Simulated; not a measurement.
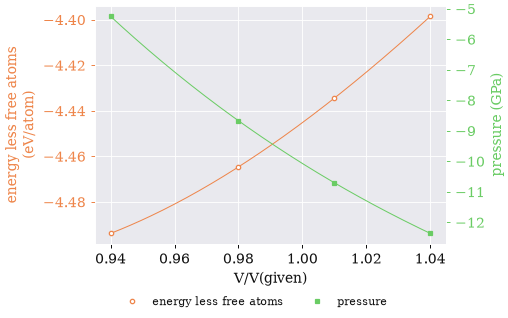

Method: periodic Kohn-Sham DFT of a crystal at fixed atoms, scaled to the stated factor times the given cell; pressure positive in compression, energy less spherical unpolarised free atoms. Level: LDA.

method all-electron LAPW; relativity scalar; k mesh 12×12×12; occupations Fermi–Dirac; smearing width 0.05 eV; basis error target 0.5 (meV/atom); nucleus Gaussian.

Cell as given: a = 4.130 Å, b = 4.130 Å, c = 4.130 Å, α = 60.00°, β = 60.00°, γ = 60.00°; 3 atoms.

Energy less free atoms and pressure against V/V(given) for Cu₂Se, space group F-43m (No. 216).

V(given) is 16.60 Å³/atom.

The energy less free atoms rises from −4.4938 eV/atom at V/V(given) 0.94 to −4.3985 eV/atom at 1.04. The pressure falls from −5.245 GPa at V/V(given) 0.94 to −12.362 GPa at 1.04.

Keep in mind: the volumes run don't bracket the minimum of the energy, so any equilibrium value is extrapolated.

Run times: 4 timed runs behind this (inputs of 3 atoms) took 1.8 to 2.4 min of wall time each, on one thread of Arm Neoverse V1. The hosts were shared, and the program was a development build.
